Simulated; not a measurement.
**What a change does: single-point calculation on MoTe2**

System: MoTe2 (P1, 3 atoms in the cell).
Method of run 1: DFT r2SCAN, scalar-relativistic, plane waves, PAW, no spin polarisation.

The structure derives from a Materials Project entry. Text and figures count atoms from 1; the logs count them from 0 in places.

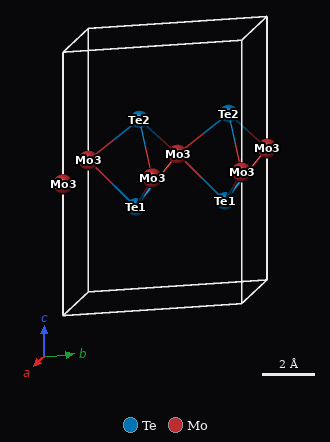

The input geometry (ball-and-stick view of the 1 × 2 repeat of the cell, with the vacuum cut short, seen slightly off an axis; atoms are numbered from 1 in the order of the input).

### The input, run 1
```yaml
crystal:
  lattice:
    - [3.560232814, 0.0, 0.0]
    - [-1.780116407, 3.0832520603, 0.0]
    - [0.0, 0.0, 17.52405782]
  atoms:
    - { symbol: Te, position: [0.2447239445, 0.601800092, 0.89785545] }
    - { symbol: Te, position: [0.3333333333, 0.6666666667, 0.10214455] }
    - { symbol: Mo, position: [0.0, 0.0, 0.0] }
basis:
  ecutwfc: 500
kpoints:
  mp_grid: { grid: [12, 12, 2] }
hamiltonian:
  xc: r2scan
scf:
  occupations: { method: gaussian, width: 0.05 }
output:
  forces: true
  stress: true
  eigenvalues: true
```

Command:
```bash
dft run input.yaml --threads 1 --pin off --max-ram 2560MiB --backend cpu --events-out ev --progress --plain --runs-dir out
```

Hardware: 1 thread of Oxide Virtual Turin-like (Zen 5), 32 GiB of memory available, shared host.

### Output, shortened to warnings, some set-up lines, iterations and results (run 1)
```
Basis set: ecut = 500 eV, 4959 PW (Γ), exchange–correlation on 108×108×512 points (64 copies of the dense FFT grid, shifted against one another)
Symmetry: 1 space group operations
k-points: 148 of 288 (time reversal used)
Initial density: superposition of atomic densities (neutral atoms: chi_scale 0, normalization atom), corrected by the library's trained network
[...]
SCF iter   1: F=—  HF=-18957.813415 eV  |F-HF|=—  |Δ(HF+E_count)|=         —  Δρ=5.10e-3  dr2=8.27e-2  dr2_τ=1.96e-2  ethr=1.77e-3  ⟨swp⟩=9.8  Hψ=21753  notcnv=0
SCF iter   2: F=—  HF=-18957.845435 eV  |F-HF|=—  |Δ(HF+E_count)|=   3.20e-2  Δρ=4.18e-3  dr2=8.33e-2  dr2_τ=8.81e-3  ethr=1.80e-4  ⟨swp⟩=3.0  Hψ=7750  notcnv=0  defer=148
SCF iter   3: F=—  HF=-18957.837727 eV  |F-HF|=—  |Δ(HF+E_count)|=   7.71e-3  Δρ=2.00e-3  dr2=2.97e-3  dr2_τ=2.04e-4  ethr=1.80e-4  ⟨swp⟩=2.0  Hψ=4945  notcnv=0  defer=148
SCF iter   4: F=—  HF=-18957.842246 eV  |F-HF|=—  |Δ(HF+E_count)|=   4.52e-3  Δρ=3.51e-4  dr2=1.50e-3  dr2_τ=2.52e-5  ethr=6.45e-6  ⟨swp⟩=3.5  Hψ=8990  notcnv=0
SCF iter   5: F=—  HF=-18957.842134 eV  |F-HF|=—  |Δ(HF+E_count)|=   1.13e-4  Δρ=1.49e-4  dr2=1.31e-4  dr2_τ=3.09e-6  ethr=3.25e-6  ⟨swp⟩=2.0  Hψ=4544  notcnv=0
SCF iter   6: F=—  HF=-18957.842160 eV  |F-HF|=—  |Δ(HF+E_count)|=   2.61e-5  Δρ=5.59e-5  dr2=4.65e-6  dr2_τ=4.48e-7  ethr=2.85e-7  ⟨swp⟩=2.0  Hψ=5083  notcnv=0
SCF iter   7: F=—  HF=-18957.842247 eV  |F-HF|=—  |Δ(HF+E_count)|=   8.74e-5  Δρ=1.92e-5  dr2=8.07e-7  dr2_τ=2.53e-8  ethr=1.01e-8  ⟨swp⟩=2.5  Hψ=6310  notcnv=0
SCF iter   8: F=-18957.842250 eV  HF=-18957.842250 eV  |F-HF|=1.99e-7  |Δ(HF+E_count)|=   3.07e-6  Δρ=4.13e-6  dr2=7.70e-8  dr2_τ=2.02e-9  ethr=2.17e-10  ⟨swp⟩=5.3  Hψ=20406  …
SCF 1 converged in 8 iterations: F = -18957.842250 eV  dr2 = 7.70e-8
SCF converged after 8 iterations
Free energy (F): -18957.842250 eV
Harris-Foulkes:  -18957.842250 eV  (|F-HF|=1.99e-7)
Internal energy: -18957.842250 eV  (E = F + TS)
E sigma→0 (E₀):  -18957.842250 eV
Fermi energy:    2.259678 eV
--- Per-component energies (eV) ---
  E_band       = -1093.063418
  E_kinetic    = 802.384676
  E_local      = -27260.833297  (includes V_loc(G=0)·N_el)
  E_nonlocal   = -476.630328
  E_hartree    = 13609.968044
  E_xc         = -408.840414
  E_vxc        = -479.626815  (∫ρ·V_xc dr)
  E_paw        = -12591.272384  (= ΣΔE_a)
  E_vpaw       = -929.020390  (= ΣTr[D̂ρ^β])
  E_aug_tail   = -0.000075  (compensation charges beyond the density's cutoff)
  E_vtau       = 30.766514  (kinetic-family band-sum trace: ∫τ·v_τ [+ j·A + Jᵃ·Aᵃ] dr)
  E_ewald      = 7367.033019
  E_core_change = 0.348507  (= ΣΔE_core)
  E_smearing   = -0.000000  (= −TS)
  E_closure    = -0.000000  (closes the sum)
  Σ components = -18957.842250   (vs F -18957.842250, Δ=0.00e0)
--- Forces (eV/Å), atoms counted from 1 ---
  atom   1  Te     0.99601266     1.35412668    -0.54684951
  atom   2  Te     0.11972255     0.06232511     0.01576796
  atom   3  Mo    -1.11575720    -1.41645852     0.53109504
  max |Σ_I F_I| component: 2.20e-5 eV/Å
--- Stress (GPa, compression-positive) ---
       -0.264731      -0.567903      -1.306464
       -0.567903       0.798258      -1.925923
       -1.306464      -1.925923       0.838700
  P = ⅓ Tr σ = 0.4574 GPa (4.574 kbar)
```

Run 2 used a changed input.

### The two runs side by side

| quantity | run 1 | run 2 |
| --- | --- | --- |
| outcome | converged | converged |
| free energy per atom (eV) | −6319.2808 | −6319.2648 |
| gap on the mesh (eV) | 1.10 | 1.10 |
| pressure (GPa) | 0.46 | 0.58 |
| largest force (eV/Å) | 1.880 | 2.335 |
| SCF iterations | 8 | 8 |
| irreducible k-points | 148 | 148 |
| plane waves at Γ | 4959 | 4959 |
| wall time (shared host) | 81 s | 60 s |

Which change of the input explains these differences?

The change (lines with − go, lines with + come):
```diff
-    - { symbol: Te, position: [0.2447239445, 0.601800092, 0.89785545] }
+    - { symbol: Te, position: [0.3095905191, 0.7315332413, 0.89785545] }
```

With the same functional and potentials, run 2 lies 16.0 meV per atom higher. The largest force goes from 1.880 to 2.335 eV/Å. The number of SCF iterations is the same.

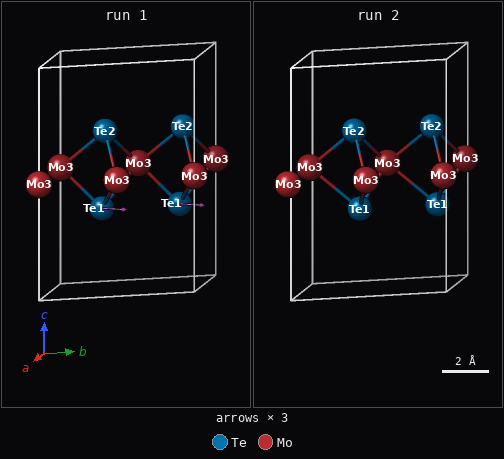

The two input geometries at one scale (ball-and-stick view of the 1 × 2 repeat of the cell, with the vacuum cut short, seen slightly off an axis). The pink arrows on the first give the shifts of the atoms relative to the cell, magnified 3 times. The atom that moves furthest is Te1 (0.40 Å). Mo stays in place. The cell doesn't change. Among the contacts that change: Te1–Mo3 2.586 → 2.886 Å.

### Output, shortened to warnings, some set-up lines, iterations and results (run 2)
```
Basis set: ecut = 500 eV, 4959 PW (Γ), exchange–correlation on 108×108×512 points (64 copies of the dense FFT grid, shifted against one another)
Symmetry: 1 space group operations
k-points: 148 of 288 (time reversal used)
Initial density: superposition of atomic densities (neutral atoms: chi_scale 0, normalization atom), corrected by the library's trained network
[...]
SCF iter   1: F=—  HF=-18957.765590 eV  |F-HF|=—  |Δ(HF+E_count)|=         —  Δρ=5.12e-3  dr2=8.27e-2  dr2_τ=1.99e-2  ethr=1.77e-3  ⟨swp⟩=9.8  Hψ=21797  notcnv=0
SCF iter   2: F=—  HF=-18957.797480 eV  |F-HF|=—  |Δ(HF+E_count)|=   3.19e-2  Δρ=4.17e-3  dr2=8.30e-2  dr2_τ=8.76e-3  ethr=1.80e-4  ⟨swp⟩=3.0  Hψ=7676  notcnv=0  defer=148
SCF iter   3: F=—  HF=-18957.789815 eV  |F-HF|=—  |Δ(HF+E_count)|=   7.67e-3  Δρ=2.01e-3  dr2=2.97e-3  dr2_τ=2.06e-4  ethr=1.80e-4  ⟨swp⟩=2.0  Hψ=4940  notcnv=0  defer=148
SCF iter   4: F=—  HF=-18957.794381 eV  |F-HF|=—  |Δ(HF+E_count)|=   4.57e-3  Δρ=3.83e-4  dr2=2.04e-3  dr2_τ=3.01e-5  ethr=6.47e-6  ⟨swp⟩=3.6  Hψ=9038  notcnv=0
SCF iter   5: F=—  HF=-18957.794195 eV  |F-HF|=—  |Δ(HF+E_count)|=   1.86e-4  Δρ=1.57e-4  dr2=1.08e-4  dr2_τ=3.42e-6  ethr=4.45e-6  ⟨swp⟩=2.0  Hψ=4495  notcnv=0
SCF iter   6: F=—  HF=-18957.794229 eV  |F-HF|=—  |Δ(HF+E_count)|=   3.31e-5  Δρ=5.84e-5  dr2=4.77e-6  dr2_τ=5.65e-7  ethr=2.34e-7  ⟨swp⟩=2.0  Hψ=5119  notcnv=0
SCF iter   7: F=—  HF=-18957.794316 eV  |F-HF|=—  |Δ(HF+E_count)|=   8.79e-5  Δρ=1.99e-5  dr2=8.39e-7  dr2_τ=2.67e-8  ethr=1.04e-8  ⟨swp⟩=2.7  Hψ=6786  notcnv=0
SCF iter   8: F=-18957.794320 eV  HF=-18957.794320 eV  |F-HF|=2.17e-7  |Δ(HF+E_count)|=   3.44e-6  Δρ=4.34e-6  dr2=8.23e-8  dr2_τ=2.78e-9  ethr=2.17e-10  ⟨swp⟩=5.4  Hψ=20522  …
SCF 1 converged in 8 iterations: F = -18957.794320 eV  dr2 = 8.23e-8
SCF converged after 8 iterations
Free energy (F): -18957.794320 eV
Harris-Foulkes:  -18957.794320 eV  (|F-HF|=2.17e-7)
Internal energy: -18957.794320 eV  (E = F + TS)
E sigma→0 (E₀):  -18957.794320 eV
Fermi energy:    2.260980 eV
--- Per-component energies (eV) ---
  E_band       = -1093.054156
  E_kinetic    = 802.526384
  E_local      = -27263.382034  (includes V_loc(G=0)·N_el)
  E_nonlocal   = -476.586557
  E_hartree    = 13611.187401
  E_xc         = -408.874439
  E_vxc        = -479.678442  (∫ρ·V_xc dr)
  E_paw        = -12591.290322  (= ΣΔE_a)
  E_vpaw       = -929.038852  (= ΣTr[D̂ρ^β])
  E_aug_tail   = -0.000078  (compensation charges beyond the density's cutoff)
  E_vtau       = 30.771251  (kinetic-family band-sum trace: ∫τ·v_τ [+ j·A + Jᵃ·Aᵃ] dr)
  E_ewald      = 7368.276818
  E_core_change = 0.348507  (= ΣΔE_core)
  E_smearing   = -0.000000  (= −TS)
  E_closure    = 0.000000  (closes the sum)
  Σ components = -18957.794320   (vs F -18957.794320, Δ=0.00e0)
--- Forces (eV/Å), atoms counted from 1 ---
  atom   1  Te     1.71443047    -1.35356246    -0.71342492
  atom   2  Te     0.00588503    -0.06312796     0.01527688
  atom   3  Mo    -1.72030674     1.41669573     0.69816576
  max |Σ_I F_I| component: 1.77e-5 eV/Å
--- Stress (GPa, compression-positive) ---
        0.868543      -0.510242      -2.547219
       -0.510242      -0.224143       1.923882
       -2.547218       1.923882       1.086317
  P = ⅓ Tr σ = 0.5769 GPa (5.769 kbar)
```
